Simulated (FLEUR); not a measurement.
## A series of single points on HoSe

System: HoSe (2 atoms in the cell).
Method: Kohn-Sham DFT of a periodic cell, PBE, all-electron, spin-polarised (FLEUR MaX-R8.1 (later development tree)).

The 7 runs differ only in the geometry, by an even scaling of the cell at fixed fractional positions. The structure derives from an entry of the Crystallography Open Database.

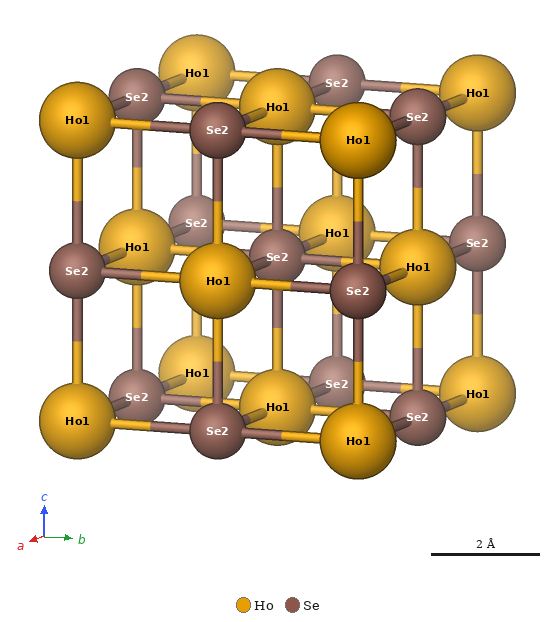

Figure 1. The structure of run 4 (ball-and-stick view of the cell 4 times as large as that of the calculation, set on its symmetry axes, seen slightly off an axis; atoms are numbered from 1 in the order of the input).

## Input of run 4
```
<?xml version="1.0" encoding="UTF-8" standalone="no"?>
<fleurInput fleurInputVersion="0.39">
   <comment>
      HoSe                                                                                                
   </comment>
   <calculationSetup>
      <cutoffs Kmax="3.8" Gmax="11.8" GmaxXC="11.8" numbands="0"/>
      <scfLoop itmax="60" minDistance="0.00001" maxIterBroyd="15" imix="Anderson" alpha="0.05" precondParam="0.0" spinf="2.0" sdNocoIR="T"/>
      <coreElectrons ctail="T" frcor="F" kcrel="0" coretail_lmax="0"/>
      <xcFunctional name="pbe" relativisticCorrections="F"/>
      <magnetism jspins="2"/>
      <soc l_soc="F" theta="0.0" phi="0.0" spav="F"/>
      <expertModes spex="0" secvar="F"/>
      <geometryOptimization l_f="T" forcealpha="1.0" forcemix="BFGS" epsdisp="0.0005" epsforce="0.0002"/>
      <ldaU l_linMix="F" mixParam="0.05" spinf="1.0"/>
   </calculationSetup>
   <cell>
      <bzIntegration valenceElectrons="37.0" mode="hist" fermiSmearingEnergy="0.00183747">
         <kPointListSelection listName="default-1"/>
         <!-- k-points included here -->
         <xi:include xmlns:xi="http://www.w3.org/2001/XInclude" href="kpts.xml"> </xi:include>
      </bzIntegration>
      <!-- symmetry operations included here -->
      <xi:include xmlns:xi="http://www.w3.org/2001/XInclude" href="sym.xml"> </xi:include>
      <bulkLattice scale="1.0">
         <bravaisMatrix>
            <row-1>    0.0000000000000000     5.3668221938639995     5.3668221938639995</row-1>
            <row-2>    5.3668221938639995     0.0000000000000000     5.3668221938639995</row-2>
            <row-3>    5.3668221938639995     5.3668221938639995     0.0000000000000000</row-3>
         </bravaisMatrix>
      </bulkLattice>
   </cell>
   <atomSpecies>
      <species name="Holmium (H4.000" element="Ho" atomicNumber="67">
         <mtSphere radius="2.61" gridPoints="879" logIncrement="0.015"/>
         <atomicCutoffs lmax="11" lnonsphr="8"/>
         <electronConfig flipSpins="F">
            <coreConfig>(1s1/2) (2s1/2) (2p1/2) (2p3/2) (3s1/2) (3p1/2) (3p3/2) (4s1/2) (3d3/2) (3d5/2) (4p1/2) (4p3/2) (4d3/2) (4d5/2)</coreConfig>
            <valenceConfig>(5s1/2) (5p1/2) (5p3/2) (6s1/2) (4f5/2) (4f7/2)</valenceConfig>
            <stateOccupation state="(4f5/2)" spinUp="3.0" spinDown="1.7142857142857"/>
            <stateOccupation state="(4f7/2)" spinUp="4.0" spinDown="2.2857142857143"/>
         </electronConfig>
         <energyParameters s="6" p="5" d="5" f="4"/>
         <lo type="SCLO" l="0" n="5" eDeriv="0"/>
         <lo type="HELO" l="1" n="6" eDeriv="0"/>
         <lo type="HELO" l="1" n="6" eDeriv="1"/>
         <lo type="SCLO" l="2" n="5" eDeriv="2"/>
         <lo type="SCLO" l="3" n="4" eDeriv="2"/>
      </species>
      <species name="Selenium (Se)" element="Se" atomicNumber="34">
         <mtSphere radius="2.21" gridPoints="753" logIncrement="0.017"/>
         <atomicCutoffs lmax="9" lnonsphr="7"/>
         <electronConfig flipSpins="F">
            <coreConfig>(1s1/2) (2s1/2) (2p1/2) (2p3/2) (3s1/2) (3p1/2) (3p3/2)</coreConfig>
            <valenceConfig>(3d3/2) (3d5/2) (4s1/2) (4p1/2) (4p3/2)</valenceConfig>
            <stateOccupation state="(4p1/2)" spinUp="0.666667" spinDown="0.666667"/>
            <stateOccupation state="(4p3/2)" spinUp="1.333333" spinDown="1.333333"/>
         </electronConfig>
         <energyParameters s="4" p="4" d="4" f="4"/>
         <lo type="SCLO" l="2" n="3" eDeriv="0"/>
         <lo type="SCLO" l="0" n="4" eDeriv="2"/>
         <lo type="SCLO" l="1" n="4" eDeriv="2"/>
         <lo type="SCLO" l="3" n="4" eDeriv="2"/>
      </species>
   </atomSpecies>
   <atomGroups>
      <atomGroup species="Holmium (H4.000">
         <relPos label="                   1">.0000000000 .0000000000 .0000000000</relPos>
         <force calculate="T" relaxXYZ="TTT"/>
      </atomGroup>
      <atomGroup species="Selenium (Se)">
         <relPos label="                   2">1.000/2.000 1.000/2.000 1.000/2.000</relPos>
         <force calculate="T" relaxXYZ="TTT"/>
      </atomGroup>
   </atomGroups>
   <output dos="F" band="F" slice="F">
      <checks vchk="F" cdinf="F"/>
      <bandDOS minEnergy="-.5*Htr" maxEnergy="0.5*Htr" sigma="0.015" storeEVData="T"/>
      <vacuumDOS vacdos="F" integ="F" star="F" nstars="0" locx1="0.0" locy1="0.0" locx2="0.0" locy2="0.0" nstm="0" tworkf="0.0"/>
      <unfoldingBand unfoldBand="F" supercellX="1" supercellY="1" supercellZ="1"/>
      <plotting iplot="0" polar="F">
         <plot TwoD="T" vec1="  1.0  0.0  0.0" vec2="  0.0  1.0  0.0" vec3="  0.0  0.0  1.0" zero="  0.0  0.0  0.0" file="plot"/>
      </plotting>
      <chargeDensitySlicing numkpt="0" minEigenval="0.0" maxEigenval="0.0" nnne="0" pallst="F"/>
      <specialOutput eonly="F"/>
      <moessbauerParams electricFieldGradient="T" isomerShift="T" coreHyperfine="T" valenceHyperfine="T"/>
      <magneticCircularDichroism mcd="F" energyLo="-10.0" energyUp="0.0"/>
   </output>
  <!-- We include the file relax.xml here to enable relaxations (see documentation) -->
  <xi:include xmlns:xi="http://www.w3.org/2001/XInclude" href="relax.xml"> <xi:fallback/> </xi:include>
</fleurInput>
```

Command:
```bash
inpgen -f crystal.txt -profile fastHighL; fleur_MPI
```

Lattice vectors (Å) and fractional positions of run 4:
```
   0.000000    2.840000    2.840000
   2.840000    0.000000    2.840000
   2.840000    2.840000    0.000000
Ho  0.000000  0.000000  0.000000
Se  0.500000  0.500000  0.500000
```

Run 3 has the same physical settings and fractional positions; its lattice vectors (Å) are:
```
   0.000000    2.820939    2.820939
   2.820939    0.000000    2.820939
   2.820939    2.820939    0.000000
```

## Results, with one run withheld

| run | volume per atom (Å³) | free energy per atom, from the lowest run given (meV) |
| --- | --- | --- |
| 1 | 21.532 | 96.67 |
| 2 | 21.990 | 68.20 |
| 3 | 22.448 | ? |
| 4 | 22.906 | 27.38 |
| 5 | 23.364 | 14.33 |
| 6 | 23.823 | 5.09 |
| 7 | 24.281 | 0.00 |

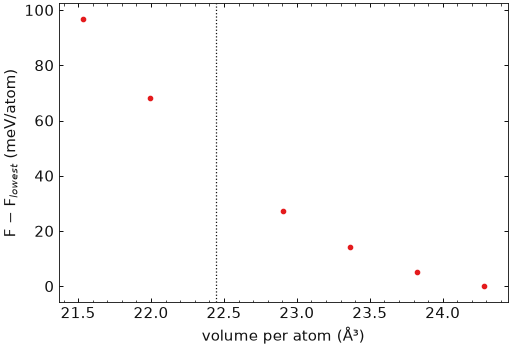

Figure 2. Free energy per atom of the runs given; the dotted line marks run 3.

Estimate the energy of run 3 from the others.

A cubic polynomial in V^(−2/3) (the Birch–Murnaghan form), fitted to the 6 runs given, misses them by at most 0.11 meV per atom. With x = V^(−2/3) − 0.12383 Å⁻², it reads F = 26.015 + 9123.2 x + 7.4931e+05 x² − 1.0926e+05 x³ (meV per atom). At run 3 it gives 45.28 meV per atom, and the run itself gives 45.00. The fit has no minimum inside this range.

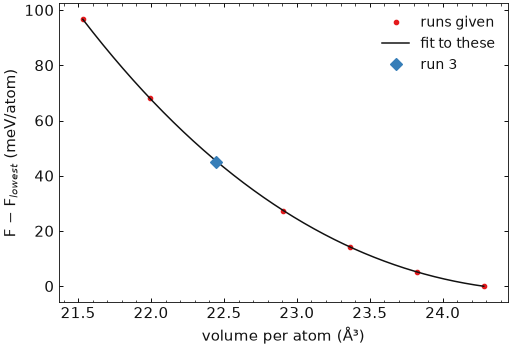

Figure 3. The fit and the withheld run.

## Output (run 3)
```
Welcome to FLEUR        (www.flapw.de)
      MaX-Release 8.1          (www.max-centre.eu)

 ========== k-point set info ==========
 Selected k-point list: default-1
 k-point list type: mesh
 8 x 8 x 8
 Number of k points: 29

 ------------Calculation Setup---------------------------
 Number of MPI-tasks      :            1
 Number of PE/node        :            1
 Number of OMP-threads    :            1
 Most efficient MPI parallelization for:
           1          29
 Additional eigenvalue parallelization possible
 Number of basis functions:          365
 Approximate size of matrices (H+S) per k-point:         0.002 GB
 --------------------------------------------------------

 Iteration:     1   Distance:      80.85703897 me/bohr^3

 Iteration:     2   Distance:      14.54138614 me/bohr^3

 Iteration:     3   Distance:      12.54270848 me/bohr^3

 Iteration:     4   Distance:      11.61665055 me/bohr^3

 Iteration:     5   Distance:      11.55090311 me/bohr^3

 Iteration:     6   Distance:      15.07228174 me/bohr^3

 Iteration:     7   Distance:       6.54324599 me/bohr^3

 Iteration:     8   Distance:      14.27498392 me/bohr^3

 Iteration:     9   Distance:       5.46286481 me/bohr^3

 Iteration:    10   Distance:       2.28368962 me/bohr^3

 Iteration:    11   Distance:       4.50831656 me/bohr^3

 Iteration:    12   Distance:       0.92545753 me/bohr^3

 Iteration:    13   Distance:       0.86900104 me/bohr^3

 Iteration:    14   Distance:       0.20440301 me/bohr^3

 Iteration:    15   Distance:       0.25159660 me/bohr^3

 Iteration:    16   Distance:       0.24925319 me/bohr^3

 Iteration:    17   Distance:       0.26562350 me/bohr^3

 Iteration:    18   Distance:       0.03936966 me/bohr^3

 Iteration:    19   Distance:       0.02706600 me/bohr^3

 Iteration:    20   Distance:       0.04130119 me/bohr^3

 Iteration:    21   Distance:       0.01954850 me/bohr^3

 Iteration:    22   Distance:       0.00807799 me/bohr^3

 Iteration:    23   Distance:       0.00708686 me/bohr^3

 Iteration:    24   Distance:       0.00197110 me/bohr^3

 Iteration:    25   Distance:       0.00098748 me/bohr^3

 Iteration:    26   Distance:       0.00063179 me/bohr^3

 Iteration:    27   Distance:       0.00016905 me/bohr^3

 Iteration:    28   Distance:       0.00023144 me/bohr^3

 Iteration:    29   Distance:       0.00006734 me/bohr^3

 Iteration:    30   Distance:       0.00007178 me/bohr^3

 Iteration:    31   Distance:       0.00005375 me/bohr^3

 Iteration:    32   Distance:       0.00004411 me/bohr^3

 Iteration:    33   Distance:       0.00000336 me/bohr^3

 ********************************************************************
 Run finished successfully
 Stop message:
   all done
 ********************************************************************
```

Wall time of the runs with 2 atoms in the input: PBE equation of state (6 runs), 96 s to 1.8 min each; PBE single point, 3.8 min. They ran on one thread of Arm Neoverse V1. The times give a sense of scale, and aren't a controlled comparison. The hosts were shared, so the times are rough.
